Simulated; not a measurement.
**Mending a single-point calculation on Si**

System: Si (slab, 16 atoms in the cell).
Method of the first run: DFT, PBE, dispersion d3bj, plane waves, PAW, PAW set soft_1, no spin polarisation.

The structure derives from a Materials Project entry. Some settings of this run were made unusual or wrong on purpose. Text and figures count atoms from 1; the logs count them from 0 in places.

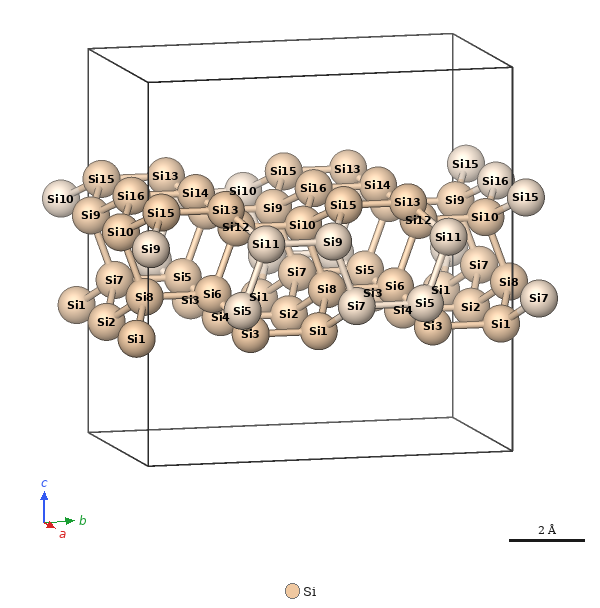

Fig. 1: The input geometry (ball-and-stick view of the 1 × 2 repeat of the cell, with the vacuum cut short, seen slightly off an axis; neighbours outside the cell are drawn fainter; atoms are numbered from 1 in the order of the input). An atom can appear more than once, as a periodic image. Near neighbours in the periodic cell (some may lie outside the picture): Si has 3 Si at 1.78 to 1.89 Å; Si has 4 Si at 1.83 to 1.89 Å.

Input, the first run:
```yaml
crystal:
  lattice:
    - [6.10482723, 0.0, 0.0]
    - [0.0, 5.05034863, 0.0]
    - [0.0, 0.0, 18.42549691]
  atoms:
    - { symbol: Si, position: [0.0, 0.9369021389, 0.1736723854] }
    - { symbol: Si, position: [0.5, 0.9369021389, 0.1736723854] }
    - { symbol: Si, position: [0.0, 0.5630978611, 0.1736723854] }
    - { symbol: Si, position: [0.5, 0.5630978611, 0.1736723854] }
    - { symbol: Si, position: [0.25, 0.4369021389, 0.2214950258] }
    - { symbol: Si, position: [0.75, 0.4369021389, 0.2214950258] }
    - { symbol: Si, position: [0.25, 0.0630978611, 0.2214950258] }
    - { symbol: Si, position: [0.75, 0.0630978611, 0.2214950258] }
    - { symbol: Si, position: [0.25, 0.9332664455, 0.3177235001] }
    - { symbol: Si, position: [0.75, 0.9332664455, 0.3177235001] }
    - { symbol: Si, position: [0.25, 0.5667335545, 0.3177235001] }
    - { symbol: Si, position: [0.75, 0.5667335545, 0.3177235001] }
    - { symbol: Si, position: [0.0, 0.4266292811, 0.3574121741] }
    - { symbol: Si, position: [0.5, 0.4266292811, 0.3574121741] }
    - { symbol: Si, position: [0.0, 0.0733707189, 0.3574121741] }
    - { symbol: Si, position: [0.5, 0.0733707189, 0.3574121741] }
basis:
  ecutwfc: 420
kpoints:
  mp_grid: { grid: [4, 4, 1] }
hamiltonian:
  xc: pbe
  pseudopotentials: { kind: paw, paw: { folder: soft_1 } }
  dispersion: d3bj
scf:
  occupations: { method: gaussian, width: 0.05 }
  max_iter: 50
output:
  forces: true
  eigenvalues: true
efield:
  axis: 3
  dipole_correction: true
  ramp_width: 0.04
```

Launched with:
```bash
dft run input.yaml --threads 1 --pin off --max-ram 3072MiB --backend cpu --events-out ev --progress --plain --runs-dir out
```

Hardware: 1 thread of Arm Neoverse N1, 24 GiB of memory available, shared host.

Output, shortened to warnings, some set-up lines, iterations and results (the first run):
```
Basis set: ecut = 420 eV, 11105 PW (Γ), exchange–correlation on 90×72×250 points (8 copies of the dense FFT grid, shifted against one another)
Symmetry: 8 space group operations
k-points: 9 of 16
Initial density: superposition of atomic densities (neutral atoms: chi_scale 0, normalization atom)
[...]
SCF iter   1: F=—  HF=-10123.106847 eV  |F-HF|=—  |Δ(HF+E_count)|=         —  Δρ=5.92e-2  dr2=4.45e1  ethr=3.10e-3  p=-0.000 e·Å  D=-1.41e-7 V/Å  ΔV_dip=0.00 eV  …
SCF iter   2: F=—  HF=-10131.130265 eV  |F-HF|=—  |Δ(HF+E_count)|=    8.02e0  Δρ=5.84e-2  dr2=1.62e2  ethr=3.10e-3  p=0.132 e·Å  D=4.19e-2 V/Å  ΔV_dip=-0.77 eV  …
SCF iter   3: F=—  HF=-10111.488738 eV  |F-HF|=—  |Δ(HF+E_count)|=    1.96e1  Δρ=2.24e-2  dr2=8.94e0  ethr=3.10e-3  p=0.007 e·Å  D=2.27e-3 V/Å  ΔV_dip=-0.04 eV  …
SCF iter   4: F=—  HF=-10109.304886 eV  |F-HF|=—  |Δ(HF+E_count)|=    2.18e0  Δρ=3.07e-3  dr2=8.80e-2  ethr=3.10e-3  p=-0.050 e·Å  D=-1.58e-2 V/Å  ΔV_dip=0.29 eV  …
SCF iter   5: F=—  HF=-10109.297648 eV  |F-HF|=—  |Δ(HF+E_count)|=   7.24e-3  Δρ=9.80e-4  dr2=8.46e-3  ethr=1.37e-4  p=0.038 e·Å  D=1.20e-2 V/Å  ΔV_dip=-0.22 eV  …
SCF iter   6: F=—  HF=-10109.296792 eV  |F-HF|=—  |Δ(HF+E_count)|=   8.56e-4  Δρ=3.68e-4  dr2=2.59e-3  ethr=1.32e-5  p=0.030 e·Å  D=9.66e-3 V/Å  ΔV_dip=-0.18 eV  …
SCF iter   7: F=—  HF=-10109.296402 eV  |F-HF|=—  |Δ(HF+E_count)|=   3.89e-4  Δρ=1.41e-4  dr2=2.92e-4  ethr=4.04e-6  p=0.027 e·Å  D=8.51e-3 V/Å  ΔV_dip=-0.16 eV  …
SCF iter   8: F=—  HF=-10109.296405 eV  |F-HF|=—  |Δ(HF+E_count)|=   2.41e-6  Δρ=4.78e-5  dr2=3.75e-5  ethr=4.57e-7  p=0.024 e·Å  D=7.68e-3 V/Å  ΔV_dip=-0.14 eV  …
SCF iter   9: F=—  HF=-10109.296115 eV  |F-HF|=—  |Δ(HF+E_count)|=   2.90e-4  Δρ=1.50e-5  dr2=5.62e-6  ethr=5.86e-8  p=0.023 e·Å  D=7.23e-3 V/Å  ΔV_dip=-0.13 eV  …
SCF iter  10: F=—  HF=-10109.296115 eV  |F-HF|=—  |Δ(HF+E_count)|=   1.12e-7  Δρ=5.35e-6  dr2=3.39e-7  ethr=8.78e-9  p=0.023 e·Å  D=7.21e-3 V/Å  ΔV_dip=-0.13 eV  …
SCF iter  11: F=-10109.296115 eV  HF=-10109.296115 eV  |F-HF|=8.90e-8  |Δ(HF+E_count)|=   2.91e-7  Δρ=1.76e-6  dr2=3.91e-8  ethr=1.56e-10  p=0.023 e·Å  D=7.21e-3 V/Å  …
SCF 1 converged in 11 iterations: F = -10109.296115 eV  dr2 = 3.91e-8
SCF converged after 11 iterations
Free energy (F): -10109.296115 eV
Harris-Foulkes:  -10109.296115 eV  (|F-HF|=8.90e-8)
Internal energy: -10109.291837 eV  (E = F + TS)
E sigma→0 (E₀):  -10109.293976 eV
Entropy (-TS):   -0.004279 eV (-0.267 meV/atom)
Fermi energy:    1.338510 eV
Dipole field:    D = 0.007171 V/Å  (p = 0.022512 e·Å, saw-weighted, corrected)
Work function:   Φ+ = 4.1998 eV   Φ− = 4.3318 eV
Levels:          The Fermi level and band energies are counted from a zero that moves with the ramp; work functions are not
--- Per-component energies (eV) ---
  E_band       = -326.765386
  E_kinetic    = 850.623940
  E_local      = -19565.352645  (includes V_loc(G=0)·N_el)
  E_nonlocal   = 485.729553
  E_hartree    = 9407.028266
  E_xc         = -991.325956
  E_vxc        = -873.650612  (∫ρ·V_xc dr)
  E_paw        = -8204.603765  (= ΣΔE_a)
  E_vpaw       = -38.147563  (= ΣTr[D̂ρ^β])
  E_aug_tail   = 0.000672  (compensation charges beyond the density's cutoff)
  E_efield     = 0.000081  (sawtooth field / dipole correction)
  E_vefield    = -0.017033  (∫n·V_field dr)
  E_ewald      = 7914.747778
  E_disp       = -6.139760  (pairwise vdW)
  E_smearing   = -0.004279  (= −TS)
  E_closure    = 0.000000  (closes the sum)
  Σ components = -10109.296115   (vs F -10109.296115, Δ=0.00e0)
--- Forces (eV/Å), atoms counted from 1 ---
  atom   1  Si     0.00000000     1.74918366   -10.04812575
  atom   2  Si     0.00000000     1.74918366   -10.04812575
  atom   3  Si     0.00000000    -1.74918366   -10.04812575
  atom   4  Si     0.00000000    -1.74918366   -10.04812575
  atom   5  Si     0.00000000    -0.60356000    -0.34991463
  atom   6  Si     0.00000000    -0.60356000    -0.34991463
  atom   7  Si     0.00000000     0.60356000    -0.34991463
  atom   8  Si     0.00000000     0.60356000    -0.34991463
  atom   9  Si     0.00000000    -1.46161050     0.24632352
  atom  10  Si     0.00000000    -1.46161050     0.24632352
  atom  11  Si     0.00000000     1.46161050     0.24632352
  atom  12  Si     0.00000000     1.46161050     0.24632352
  atom  13  Si    -0.00000000     4.82361227    10.15179768
  atom  14  Si    -0.00000000     4.82361227    10.15179768
  atom  15  Si    -0.00000000    -4.82361227    10.15179768
  atom  16  Si    -0.00000000    -4.82361227    10.15179768
  max |Σ_I F_I| component: 3.23e-4 eV/Å
```

What should be changed in this input?

This input holds a deliberate fault: a lattice far too small (`crystal.lattice`). The atoms are squeezed together and the pressure is enormous. The run converged all the same; its numbers are those of the faulty input and shouldn't be used.

A run of the same system that converges differs from this input as follows (lines with − go, lines with + come):
```diff
-    - [6.10482723, 0.0, 0.0]
-    - [0.0, 5.05034863, 0.0]
-    - [0.0, 0.0, 18.42549691]
+    - [7.6310340417, 0.0, 0.0]
+    - [0.0, 6.3129357835, 0.0]
+    - [0.0, 0.0, 23.0318711348]
-  max_iter: 50
```

Output, shortened to warnings, some set-up lines, iterations and results (the second run):
```
Basis set: ecut = 420 eV, 21753 PW (Γ), exchange–correlation on 108×90×320 points (8 copies of the dense FFT grid, shifted against one another)
Symmetry: 8 space group operations
k-points: 9 of 16
Initial density: superposition of atomic densities (neutral atoms: chi_scale 0, normalization atom)
[...]
SCF iter   1: F=—  HF=-10171.615060 eV  |F-HF|=—  |Δ(HF+E_count)|=         —  Δρ=2.46e-2  dr2=9.91e0  ethr=3.10e-3  p=0.000 e·Å  D=2.93e-8 V/Å  ΔV_dip=-0.00 eV  …
SCF iter   2: F=—  HF=-10169.603936 eV  |F-HF|=—  |Δ(HF+E_count)|=    2.01e0  Δρ=9.32e-3  dr2=2.50e0  ethr=3.10e-3  p=0.093 e·Å  D=1.51e-2 V/Å  ΔV_dip=-0.35 eV  …
SCF iter   3: F=—  HF=-10169.193068 eV  |F-HF|=—  |Δ(HF+E_count)|=   4.11e-1  Δρ=2.60e-3  dr2=2.46e-1  ethr=3.10e-3  p=0.049 e·Å  D=8.00e-3 V/Å  ΔV_dip=-0.18 eV  …
SCF iter   4: F=—  HF=-10169.143909 eV  |F-HF|=—  |Δ(HF+E_count)|=   4.92e-2  Δρ=6.53e-4  dr2=1.40e-2  ethr=3.85e-4  p=0.041 e·Å  D=6.74e-3 V/Å  ΔV_dip=-0.16 eV  …
SCF iter   5: F=—  HF=-10169.141979 eV  |F-HF|=—  |Δ(HF+E_count)|=   1.93e-3  Δρ=2.39e-4  dr2=1.83e-3  ethr=2.18e-5  p=0.038 e·Å  D=6.21e-3 V/Å  ΔV_dip=-0.14 eV  …
SCF iter   6: F=—  HF=-10169.142140 eV  |F-HF|=—  |Δ(HF+E_count)|=   1.61e-4  Δρ=6.52e-5  dr2=1.13e-4  ethr=2.85e-6  p=0.035 e·Å  D=5.71e-3 V/Å  ΔV_dip=-0.13 eV  …
SCF iter   7: F=—  HF=-10169.142160 eV  |F-HF|=—  |Δ(HF+E_count)|=   2.01e-5  Δρ=3.37e-5  dr2=3.45e-5  ethr=1.77e-7  p=0.034 e·Å  D=5.55e-3 V/Å  ΔV_dip=-0.13 eV  …
SCF iter   8: F=—  HF=-10169.142157 eV  |F-HF|=—  |Δ(HF+E_count)|=   3.02e-6  Δρ=9.82e-6  dr2=1.83e-6  ethr=5.39e-8  p=0.034 e·Å  D=5.49e-3 V/Å  ΔV_dip=-0.13 eV  …
SCF iter   9: F=—  HF=-10169.142159 eV  |F-HF|=—  |Δ(HF+E_count)|=   1.48e-6  Δρ=2.88e-6  dr2=2.44e-7  ethr=2.86e-9  p=0.033 e·Å  D=5.45e-3 V/Å  ΔV_dip=-0.13 eV  …
SCF iter  10: F=-10169.142159 eV  HF=-10169.142159 eV  |F-HF|=1.17e-8  |Δ(HF+E_count)|=   1.67e-7  Δρ=7.37e-7  dr2=1.47e-8  ethr=1.56e-10  p=0.033 e·Å  D=5.43e-3 V/Å  …
SCF 1 converged in 10 iterations: F = -10169.142159 eV  dr2 = 1.47e-8
SCF converged after 10 iterations
Free energy (F): -10169.142159 eV
Harris-Foulkes:  -10169.142159 eV  (|F-HF|=1.17e-8)
Internal energy: -10169.137685 eV  (E = F + TS)
E sigma→0 (E₀):  -10169.139922 eV
Entropy (-TS):   -0.004473 eV (-0.280 meV/atom)
Fermi energy:    -1.528115 eV
Dipole field:    D = 0.005433 V/Å  (p = 0.033313 e·Å, saw-weighted, corrected)
Work function:   Φ+ = 4.6022 eV   Φ− = 4.7273 eV
Levels:          The Fermi level and band energies are counted from a zero that moves with the ramp; work functions are not
--- Per-component energies (eV) ---
  E_band       = -406.322410
  E_kinetic    = 638.247146
  E_local      = -16210.461954  (includes V_loc(G=0)·N_el)
  E_nonlocal   = 365.664550
  E_hartree    = 7788.046838
  E_xc         = -894.933992
  E_vxc        = -752.145017  (∫ρ·V_xc dr)
  E_paw        = -8183.325707  (= ΣΔE_a)
  E_vpaw       = -23.701926  (= ΣTr[D̂ρ^β])
  E_aug_tail   = 0.000625  (compensation charges beyond the density's cutoff)
  E_efield     = 0.000090  (sawtooth field / dipole correction)
  E_vefield    = -0.016104  (∫n·V_field dr)
  E_ewald      = 6331.798222
  E_disp       = -4.173504  (pairwise vdW)
  E_smearing   = -0.004473  (= −TS)
  E_closure    = 0.000000  (closes the sum)
  Σ components = -10169.142159   (vs F -10169.142159, Δ=0.00e0)
--- Forces (eV/Å), atoms counted from 1 ---
  atom   1  Si     0.00000000    -0.78150078     0.62260116
  atom   2  Si     0.00000000    -0.78150078     0.62260116
  atom   3  Si     0.00000000     0.78150078     0.62260116
  atom   4  Si     0.00000000     0.78150078     0.62260116
  atom   5  Si    -0.00000000     0.01537973    -0.58988548
  atom   6  Si    -0.00000000     0.01537973    -0.58988548
  atom   7  Si    -0.00000000    -0.01537973    -0.58988548
  atom   8  Si    -0.00000000    -0.01537973    -0.58988548
  atom   9  Si     0.00000000    -0.00202500    -0.00481942
  atom  10  Si     0.00000000    -0.00202500    -0.00481942
  atom  11  Si    -0.00000000     0.00202500    -0.00481942
  atom  12  Si    -0.00000000     0.00202500    -0.00481942
  atom  13  Si     0.00000000    -0.07115001    -0.02790049
  atom  14  Si     0.00000000    -0.07115001    -0.02790049
  atom  15  Si    -0.00000000     0.07115001    -0.02790049
  atom  16  Si    -0.00000000     0.07115001    -0.02790049
  max |Σ_I F_I| component: 1.69e-5 eV/Å
```

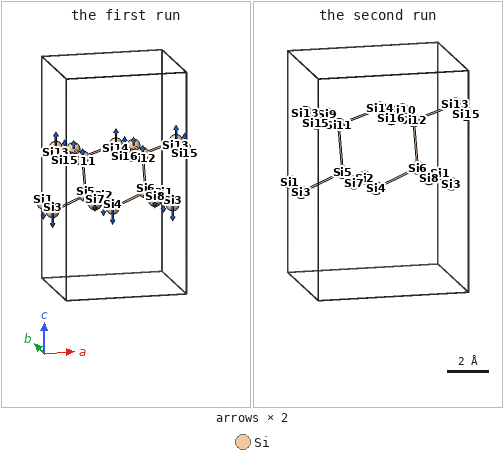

Fig. 2: The two input geometries at one scale (ball-and-stick view of the cell of the calculation, with the vacuum cut short, seen slightly off an axis). The blue arrows on the first give the shifts of the atoms relative to the cell, with their mean removed, magnified 2 times. The largest moves relative to the cell, 0.43 Å, are those of Si1, Si2, Si3 and Si4. (The mean shift of all atoms is removed.) In the plane the drawn cell goes a 6.105 → 7.631 Å (+25.0 %), b 5.050 → 6.313 Å (+25.0 %). Among the contacts that change: Si1–Si3 1.888 → 2.360 Å, Si1–Si7 1.874 → 2.343 Å, Si10–Si12 1.851 → 2.314 Å, Si10–Si15 1.834 → 2.293 Å.

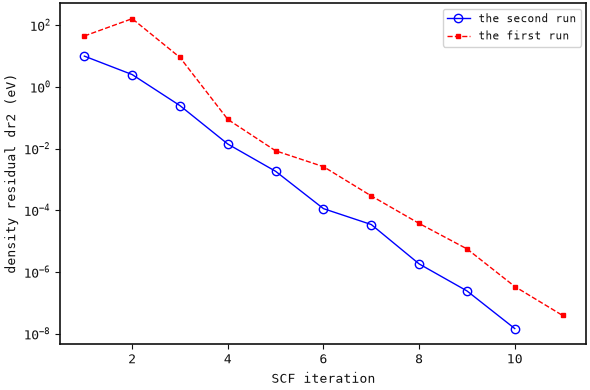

Fig. 3: Convergence of the two runs: density residual dr2 against the SCF iteration. The second run takes 10 iterations in all, and the first run takes 11.

The two runs side by side:

```tsv
quantity	the first run	the second run
outcome	converged	converged
free energy per atom (eV)	−631.8310	−635.5714
gap on the mesh (eV)	0.00	0.00
work function (eV)	–	4.60
largest force (eV/Å)	11.239	0.999
SCF iterations	11	10
irreducible k-points	9	9
plane waves at Γ	11105	21753
wall time (shared host)	58 s	75 s
```

With the same functional and potentials, the second run lies 3740.4 meV per atom lower. The largest force goes from 11.239 to 0.999 eV/Å. The SCF takes 10 iterations against 11. The plane waves at Γ go from 11105 to 21753.
